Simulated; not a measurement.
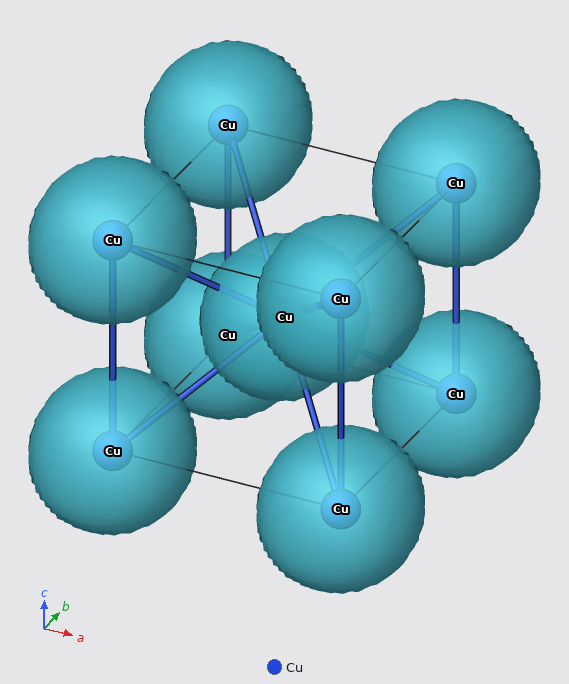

Cu. Isosurface of the valence electron density at 0.5 e/Å³ (cyan), seen at an oblique angle. Sticks mark near contacts.

Space group I4/mmm; a structure from a database of computed crystals, not necessarily the ambient phase; computed without spin polarisation.

Theory: DFT r2SCAN, scalar-relativistic, plane waves, PAW.

Core electrons are frozen (PAW), and the valence fields are smoothed inside the atomic spheres.

### Which contacts does the surface bridge?

At this value the density breaks into separate islands; it holds about 90 % of the electrons treated as valence (semicore included). It bridges none of the near contacts. It is pinched off along the sampled Cu–Cu (2.46 Å) and Cu–Cu (2.75 Å) contacts. On the grid the lowest density along these lines, outside the cores, is 0.3 e/Å³ (Cu–Cu, 2.46 Å) and 0.22 e/Å³ (Cu–Cu, 2.75 Å).

### Does the calculation make it a metal, or give it a gap?

It has no gap at the Fermi level in this calculation.

Cost: the r2SCAN single point behind this took 16 s of wall time on one thread of AMD EPYC 7R43 (Zen 3), with a peak memory of 0.48 GiB. Command: `dft run input.yaml --threads 1 --pin off --max-ram 2560MiB --backend cpu --events-out ev --progress --plain --runs-dir out`. The host was shared, so the time is rough. The program was a development build.
